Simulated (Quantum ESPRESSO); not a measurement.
## MoS₂: 7 runs along one coordinate

System: MoS₂ (R3m, 3 atoms in the cell).
Method: Kohn-Sham DFT of a periodic cell, LDA, GBRV 1.5 LDA, no spin polarisation (Quantum ESPRESSO 7.5).

The 7 runs differ only in the geometry, by an even scaling of the cell at fixed fractional positions. The structure derives from an entry of the Crystallography Open Database.

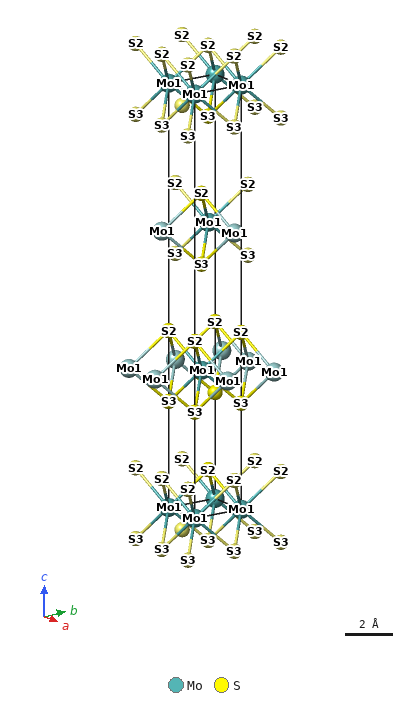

Figure 1. The structure of run 4 (ball-and-stick view of the cell 3 times as large as that of the calculation, set on its symmetry axes, seen slightly off an axis; neighbours outside the cell are drawn fainter; atoms are numbered from 1 in the order of the input). An atom can appear more than once, as a periodic image.

## Input of run 4
```
&CONTROL
  calculation = 'scf'
  prefix = 'pwscf'
  outdir = './tmp'
  pseudo_dir = './pseudo'
  tprnfor = .true.
  tstress = .true.
  disk_io = 'nowf'
/
&SYSTEM
  ibrav = 0
  nat = 3
  ntyp = 2
  ecutwfc = 45
  ecutrho = 360
  nbnd = 20
  occupations = 'smearing'
  smearing = 'fd'
  degauss = 0.00367493
/
&ELECTRONS
  conv_thr = 6d-10
  electron_maxstep = 120
  mixing_beta = 0.5
/
ATOMIC_SPECIES
Mo    95.9500 mo_lda_v1.uspp.F.UPF
S     32.0600 s_lda_v1.4.uspp.F.UPF
CELL_PARAMETERS angstrom
   1.5800000000    0.9122134253    6.1500000000
  -1.5800000000    0.9122134253    6.1500000000
   0.0000000000   -1.8244268506    6.1500000000
ATOMIC_POSITIONS crystal
Mo     0.0000000000    0.0000000000    0.0000000000
S      0.4170000000    0.4170000000    0.4170000000
S      0.2500000000    0.2500000000    0.2500000000
K_POINTS automatic
10 10 10 0 0 0
```

Command:
```bash
OMP_NUM_THREADS=1 mpirun -n 2 pw.x -nk 2 -in pw.in > pw.out
```

Run 3 differs from it as follows:
```diff
-   1.5800000000    0.9122134253    6.1500000000
-  -1.5800000000    0.9122134253    6.1500000000
-   0.0000000000   -1.8244268506    6.1500000000
+   1.5693956536    0.9060910031    6.1087235885
+  -1.5693956536    0.9060910031    6.1087235885
+   0.0000000000   -1.8121820061    6.1087235885
```

## Results, with one run withheld

| run | volume per atom (Å³) | free energy per atom, from the lowest run given (meV) | pressure (GPa) | gap on the mesh (eV) |
| --- | --- | --- | --- | --- |
| 1 | 16.664 | 17.67 | 8.17 | 0.82 |
| 2 | 17.019 | 3.70 | 4.19 | 0.84 |
| 3 | 17.373 | ? | ? | ? |
| 4 | 17.728 | 0.00 | −2.60 | 0.88 |
| 5 | 18.083 | 8.63 | −5.47 | 0.90 |
| 6 | 18.437 | 23.29 | −8.05 | 0.91 |
| 7 | 18.792 | 43.36 | −10.35 | 0.92 |

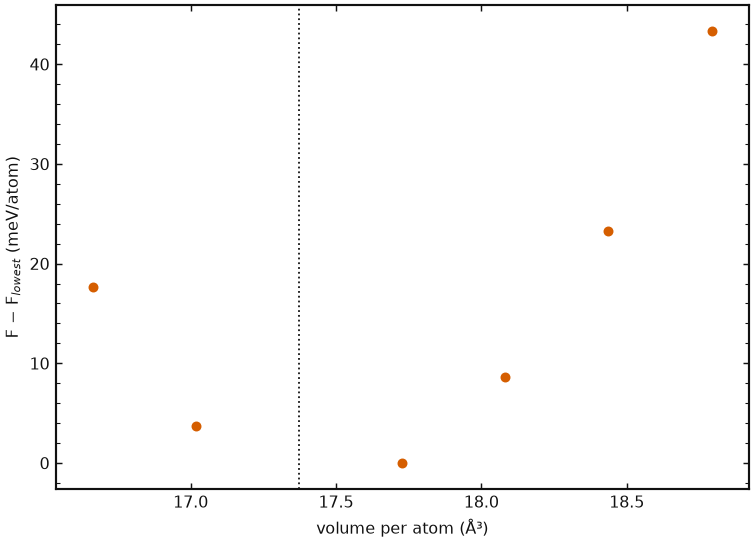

Figure 2. Free energy per atom of the runs given; the dotted line marks run 3.

What should run 3 give?

A cubic polynomial in V^(−2/3) (the Birch–Murnaghan form), fitted to the 6 runs given, misses them by at most 0.02 meV per atom. With x = V^(−2/3) − 0.14690 Å⁻², it reads F = 0.53251 − 3071.9 x + 8.9586e+05 x² + 1.1094e+06 x³ (meV per atom). At run 3 it gives −1.90 meV per atom, and the run itself gives −1.90. The slope of the fit gives a pressure −dF/dV of 0.78 GPa there, and the run prints 0.61 GPa. The two needn't agree exactly: the fit is approximate, and the printed stress carries an error of its own. The fit has its minimum at 17.455 Å³ per atom, where V d²F/dV² gives 162 GPa. Cell shape and fractional positions are held, so this is the stiffness under even scaling; the relaxed bulk modulus wasn't computed and can be far lower in a crystal of layers, chains or molecules like this one. The gap on the mesh goes, without turning, from 0.82 eV in run 1 to 0.92 eV in run 7; run 3 has 0.86 eV. These are gaps of this functional on this mesh, which can miss the band edges; they aren't the measured gap.

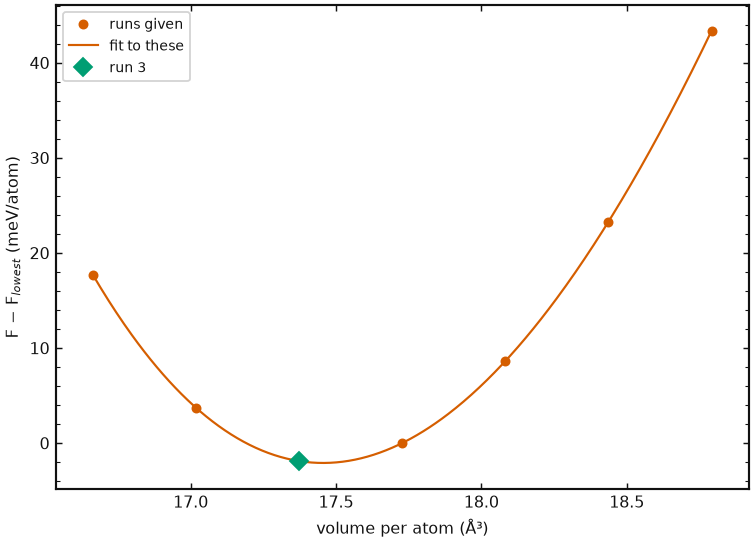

Figure 3. The fit and the withheld run.

## Some lines of the output (run 3)
```
[...]
     total energy              =    -187.86235023 Ry
     total energy              =    -187.86495354 Ry
     total energy              =    -187.89314510 Ry
     total energy              =    -187.89658867 Ry
     total energy              =    -187.89673353 Ry
     total energy              =    -187.89674862 Ry
     total energy              =    -187.89674992 Ry
     total energy              =    -187.89675030 Ry
     total energy              =    -187.89675041 Ry
     the Fermi energy is    11.6933 ev
!    total energy              =    -187.89675041 Ry
     The total energy is F=E-TS. E is the sum of the following terms:
     Computing stress (Cartesian axis) and pressure
          total   stress  (Ry/bohr**3)                   (kbar)     P=        6.09
```

Notes on the run: negative rho.

Time and hardware: 7 timed runs behind this (LDA single point; inputs of 3 atoms) took 2.5 to 2.8 min of wall time each (median 2.5 min), on 2 MPI ranks of Arm Neoverse V2. The hosts were shared, so the times are rough.
